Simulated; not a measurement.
**Energy of P along a strain of the cell**

System: P (4 atoms in the cell).
Method: DFT PBE, scalar-relativistic, plane waves, PAW, no spin polarisation.

The 8 runs differ only in the geometry, by a strain of the cell at fixed fractional positions. Against run 5, the strain is εxx = η and εyy = η. The structure derives from a Materials Project entry.

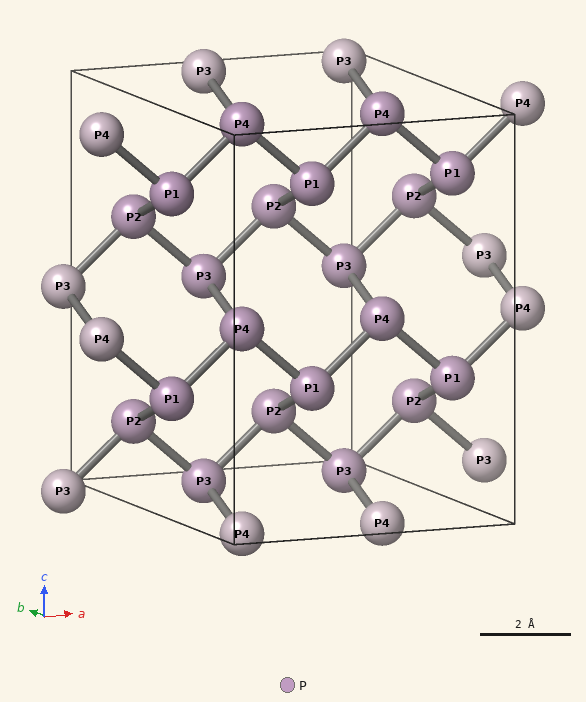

Figure 1. The structure of run 5 (ball-and-stick view of the 2 × 2 repeat of the cell, with the vacuum cut short, seen slightly off an axis; neighbours outside the cell are drawn fainter; atoms are numbered from 1 in the order of the input).

### Input of run 5
```yaml
crystal:
  lattice:
    - [3.4068675095, 0.0, 0.0]
    - [0.0, 36.1641696521, 0.0]
    - [0.0, 0.0, 4.63208471]
  atoms:
    - { symbol: P, position: [0.0, 0.97026143, 0.59215072] }
    - { symbol: P, position: [0.0, 0.02973857, 0.40784928] }
    - { symbol: P, position: [0.5, 0.02973857, 0.09215072] }
    - { symbol: P, position: [0.5, 0.97026143, 0.90784928] }
basis:
  ecutwfc: 420
kpoints:
  mp_grid: { grid: [8, 1, 6] }
hamiltonian:
  xc: pbe
scf:
  occupations: { method: gaussian, width: 0.05 }
output:
  forces: true
  stress: true
  eigenvalues: true
```

Run 7 differs from it as follows:
```diff
-    - [3.4068675095, 0.0, 0.0]
-    - [0.0, 36.1641696521, 0.0]
+    - [3.6531470885, 0.0, 0.0]
+    - [0.0, 38.7784469764, 0.0]
```

### Results, with one run withheld

```csv
run,strain parameter η (%),"free energy per atom, from the lowest run given (meV)",pressure (GPa),gap on the mesh (eV)
1,−18.0723,827.00,7.96,0.42
2,−14.4578,433.29,5.04,0.81
3,−10.8434,181.11,2.92,0.96
4,−7.2289,40.60,1.39,1.05
5,0.0000,0.00,−0.45,0.78
6,3.6145,63.15,−0.96,0.66
7,7.2289,?,?,?
8,10.8434,290.92,−1.53,0.27
```

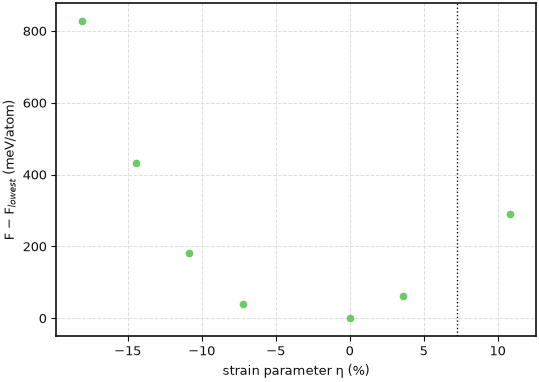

Figure 2. Free energy per atom of the runs given; the dotted line marks run 7.

What should run 7 give?

A cubic polynomial in the coordinate, fitted to the 7 runs given, misses them by at most 5.31 meV per atom. With x = η + 5.1635, it reads F = −5.4384 − 13.445 x + 3.0688 x² − 0.067239 x³ (meV per atom). At run 7 it gives 171.26 meV per atom, and the run itself gives 163.46. The fit has its minimum at η = −2.7873 %. The gap on the mesh lies between 0.27 eV (run 8) and 1.05 eV (run 4); run 7 has 0.52 eV. These are gaps of this functional on this mesh, which can miss the band edges; they aren't the measured gap.

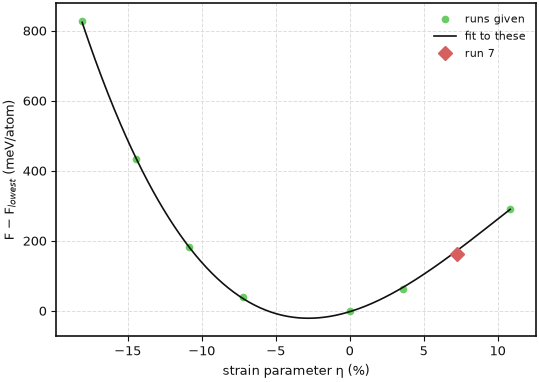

Figure 3. The fit and the withheld run.

### Output, shortened to warnings, some set-up lines, iterations and results (run 7)
```
Basis set: ecut = 420 eV, 12787 PW (Γ), exchange–correlation on 50×540×64 points (8 copies of the dense FFT grid, shifted against one another)
Symmetry: 8 space group operations
k-points: 20 of 48
Initial density: superposition of atomic densities (neutral atoms: chi_scale 0, normalization atom), corrected by the library's trained network
[...]
SCF iter   1: F=—  HF=-3021.931861 eV  |F-HF|=—  |Δ(HF+E_count)|=         —  Δρ=1.13e-3  dr2=1.46e-2  ethr=1.77e-3  ⟨swp⟩=9.7  Hψ=2254  notcnv=0
SCF iter   2: F=—  HF=-3021.929028 eV  |F-HF|=—  |Δ(HF+E_count)|=   2.83e-3  Δρ=3.17e-4  dr2=5.70e-4  ethr=7.30e-5  ⟨swp⟩=2.8  Hψ=721  notcnv=0
SCF iter   3: F=—  HF=-3021.929195 eV  |F-HF|=—  |Δ(HF+E_count)|=   1.67e-4  Δρ=1.58e-4  dr2=9.56e-5  ethr=2.85e-6  ⟨swp⟩=2.1  Hψ=463  notcnv=0
SCF iter   4: F=—  HF=-3021.929247 eV  |F-HF|=—  |Δ(HF+E_count)|=   5.17e-5  Δρ=4.59e-5  dr2=1.09e-5  ethr=4.78e-7  ⟨swp⟩=2.5  Hψ=457  notcnv=0
SCF iter   5: F=—  HF=-3021.929264 eV  |F-HF|=—  |Δ(HF+E_count)|=   1.78e-5  Δρ=5.79e-6  dr2=1.97e-7  ethr=5.43e-8  ⟨swp⟩=2.4  Hψ=513  notcnv=0
SCF iter   6: F=-3021.929265 eV  HF=-3021.929265 eV  |F-HF|=2.24e-9  |Δ(HF+E_count)|=   3.00e-7  Δρ=6.36e-7  dr2=3.80e-9  ethr=5.00e-10  ⟨swp⟩=8.0  Hψ=1550  notcnv=0
SCF 1 converged in 6 iterations: F = -3021.929265 eV  dr2 = 3.80e-9
SCF converged after 6 iterations
Free energy (F): -3021.929265 eV
Harris-Foulkes:  -3021.929265 eV  (|F-HF|=2.24e-9)
Internal energy: -3021.929265 eV  (E = F + TS)
E sigma→0 (E₀):  -3021.929265 eV
Fermi energy:    -3.282529 eV
--- Per-component energies (eV) ---
  E_band       = -186.255311
  E_kinetic    = 266.793132
  E_local      = -11127.295896  (includes V_loc(G=0)·N_el)
  E_nonlocal   = 134.153216
  E_hartree    = 5401.914797
  E_xc         = -239.144605
  E_vxc        = -233.965806  (∫ρ·V_xc dr)
  E_paw        = -2276.833804  (= ΣΔE_a)
  E_vpaw       = -29.769637  (= ΣTr[D̂ρ^β])
  E_aug_tail   = 0.000014  (compensation charges beyond the density's cutoff)
  E_ewald      = 4818.483881
  E_smearing   = -0.000000  (= −TS)
  E_closure    = -0.000000  (closes the sum)
  Σ components = -3021.929265   (vs F -3021.929265, Δ=0.00e0)
--- Forces (eV/Å), atoms counted from 1 ---
  atom   1  P      0.00000000     1.14037127    -0.15890283
  atom   2  P      0.00000000    -1.14037127     0.15890283
  atom   3  P      0.00000000    -1.14037127    -0.15890283
  atom   4  P      0.00000000     1.14037127     0.15890283
  max |Σ_I F_I| component: 2.22e-16 eV/Å
--- Stress (GPa, compression-positive) ---
       -2.056986       0.000000       0.000000
        0.000000      -1.284394       0.000000
        0.000000       0.000000      -0.574064
  P = ⅓ Tr σ = -1.3051 GPa (-13.051 kbar)
```

Cost: 8 timed runs behind this (PBE single point; inputs of 4 atoms) needed 7 to 11 s of wall time each (median 8.7 s), on one thread (processor not recorded). The program was a development build.
